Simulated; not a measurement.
**MgTe: density, localisation and related maps**

Input file:

```
crystal:
  lattice:
    - [0.0, 3.1883178095, 3.1883178095]
    - [3.1883178095, 0.0, 3.1883178095]
    - [3.1883178095, 3.1883178095, 0.0]
  atoms:
    - { symbol: Te, position: [0.25, 0.25, 0.25] }
    - { symbol: Mg, position: [0.0, 0.0, 0.0] }
hamiltonian:
  xc: { exchange: pbe, correlation: pbe, exx: { coeff: 0.25, omega: 0.3 } }
  pseudopotentials: { kind: paw }
  dispersion: d4
kpoints:
  mp_grid: { grid: [4, 4, 4] }
scf:
  occupations: { method: tetrahedron }
  n_extra_bands: 12
output:
  optics: { e_range: [0, 14], sigma: 0.1 }
  write_density: true
  write_potential: true
  elf: true
  volumetric_format: npy
```

Command:

```sh
dft run input.yaml --threads 2 --pin off --max-ram 5632MiB --backend cpu --events-out ev --progress --plain --runs-dir out
```

Below, planes, directions and counts refer to the conventional cell (a = 6.38 Å, b = 6.38 Å, c = 6.38 Å, α = 90.00°, β = 90.00°, γ = 90.00°).

Space group F-43m; a cell that goes back to a database of computed crystals (as listed there, or changed since), not necessarily the ambient phase.

These are results of Kohn-Sham DFT of a periodic cell, HSE03 with D4, built-in PAW, not measurements.

The density is the valence pseudo-density of a PAW calculation; it isn't the true density close to the nuclei.

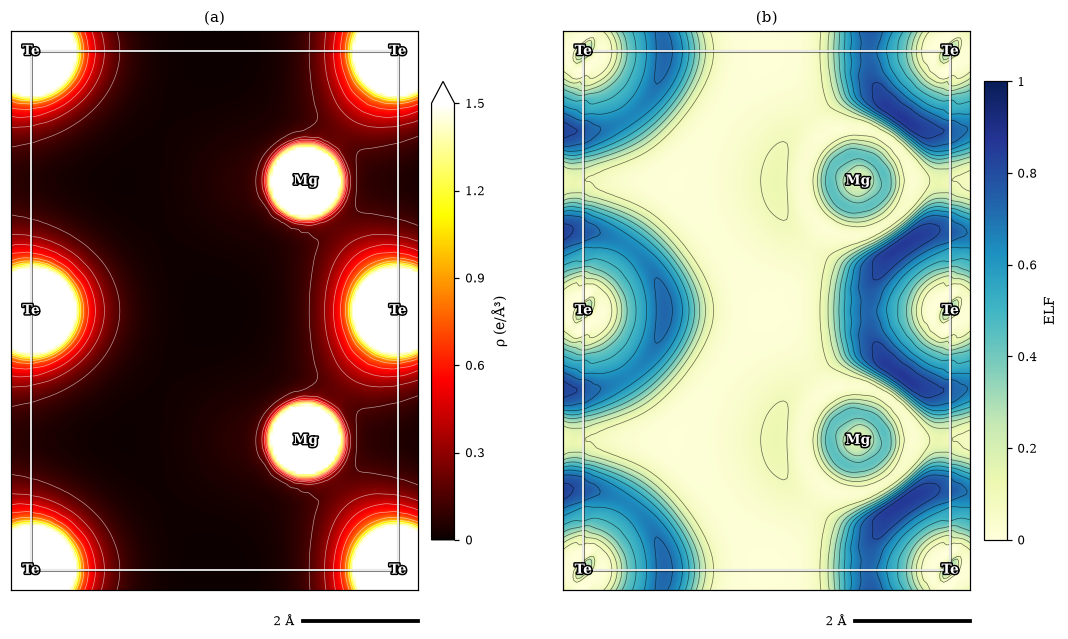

Figure 1. (a) valence electron density; (b) electron localisation function on the (110) plane of the conventional cell.

> Describe what can be read from this map.

Atoms in the plane: Te and Mg. Mg–Te (2.76 Å): ρ at the midpoint is about 0.33 e/Å³; the ELF peaks at about 0.85 in the valence shell of Te, 1.4 Å from its nucleus, and is about 0.85 at the midpoint. Between the atoms the lowest density in this plane is 0.007 e/Å³.

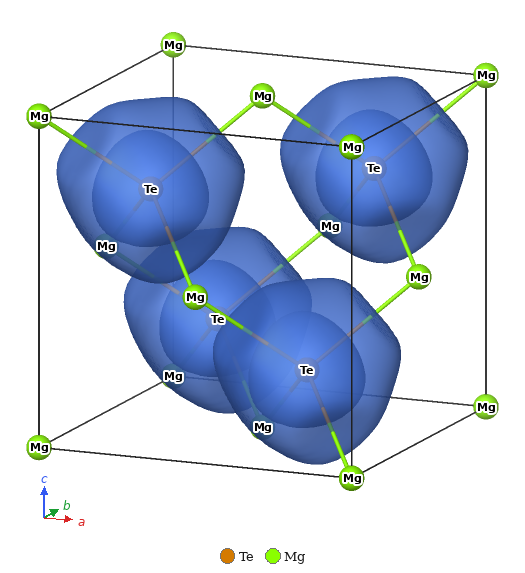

Figure 2. Isosurface of the ELF at 0.6 (blue), seen slightly off an axis. Only the valence region is drawn (cores and ρ < 0.01 e/Å³ removed). Sticks mark near contacts.

> Describe the localisation domains.

The ELF exceeds this value in four regions wrapped around Te (the valence shell of each), counted in one cell of 8 atoms. Any copies at cell faces, edges or corners count once.

> Metal or insulator at this level of theory?

It is gapped, with a Kohn–Sham gap of 3.3 eV at the computed k-points (the band edges may lie off the mesh, which would make the gap smaller).

Timing: the run behind this (2 atoms in its input) took 61 s on 2 threads of AMD EPYC (Zen 3), with a peak memory of 0.84 GiB. The host was shared, and the program was a development build.
